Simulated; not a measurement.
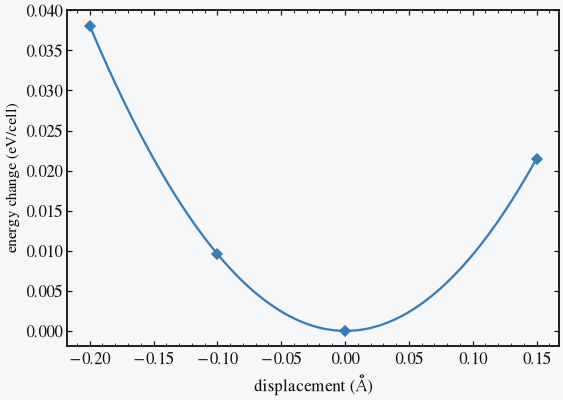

The figure shows the energy change against displacement for LiMg, space group Pm-3m (No. 221).

The given structure:
```
CELL_PARAMETERS angstrom
3.41533 0.00000 0.00000
0.00000 3.41533 0.00000
0.00000 0.00000 3.41533
ATOMIC_POSITIONS crystal
Li 0.00000 0.00000 0.00000
Mg 0.50000 0.50000 0.50000
```

How it was computed, with an electronic-structure code: all atoms of one element of a crystal moved along a line, all else fixed, by plane-wave density functional theory with PAW datasets, free energies less that of the undisturbed cell, pressure positive in compression; scalar-relativistic. Level: LDA, no spin polarisation.

wave cutoff 420 eV; k mesh 14×14×14; occupations Gaussian; smearing width 0.15 eV; k shift (0, 0, 0) (mesh steps); start as given; moved element Mg; direction (−1, 0, 0) (Cartesian unit vector).

From this curve and the settings, what does the calculation give for the force along the direction (sum over moved atoms) and pressure at the same points?

The force along the direction (sum over moved atoms) falls from 0.3778 eV/Å at displacement −0.20 Å to −0.2853 eV/Å at 0.15 Å, and changes sign near 0.00 Å. The pressure goes from −1.051 GPa at displacement −0.20 Å to −1.174 GPa at 0.15 Å, not monotonically, with a low of −1.335 GPa at 0.00 Å.

| displacement (Å) | force along the direction (sum over moved atoms) (eV/Å) | pressure (GPa) |
| --- | --- | --- |
| −0.20 | 0.3778 | −1.051 |
| −0.10 | 0.1911 | −1.263 |
| 0.00 | 0.0000 | −1.335 |
| 0.15 | −0.2853 | −1.174 |

Limits of the calculation: reference crystal is not relaxed.

Cost: 4 of the runs behind this (LDA single point; inputs of 2 atoms) needed 2.7 to 11 s of wall time each, on one thread (processor not recorded). The program was a development build.
